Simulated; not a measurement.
System: rocksalt NaI, space group Fm-3m (No. 225), 2 atoms in the primitive cell, in a cell relaxed beforehand; cubic a = 6.401 Å. Here all lengths are changed by ±0.5 %, and the atoms are carried along without relaxing. Level of theory: PBEsol, built-in PAW set, no spin polarisation, no spin-orbit coupling, 8×8×8 k mesh, 420 eV cutoff.

Unstrained, the conduction levels that are followed lie 3.60 eV (Γ), 4.47 eV (X) and 4.96 eV (L) above the valence top at Γ.

### How will the band edges respond?

For each 1 % of strain: −80 meV at Γ, −18 meV at X and −6 meV at L. Over dlnV = 3 % that gives deformation potentials of −2.7 eV at Γ, −0.6 eV at X and −0.2 eV at L, against the valence top.

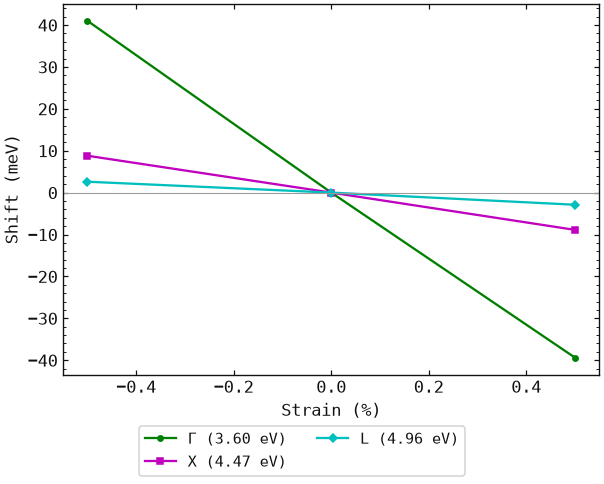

Shifts of the lowest conduction level at the points named, against the centre of the valence top at Γ (unstrained energies in the legend).

Spin-orbit coupling is left out, which matters for I. The PAW data sets were made with another functional. LDA, GGA and most meta-GGA functionals understate gaps.

Run times: 3 timed runs behind this (inputs of 2 atoms) needed 3 to 3.2 s of wall time each, on one thread of Arm Neoverse V1. Launch command: `dft run input.yaml --threads 1 --pin off --max-ram 3072MiB --backend cpu --events-out ev --progress --plain --runs-dir out`. The hosts were shared, and the program was a development build.
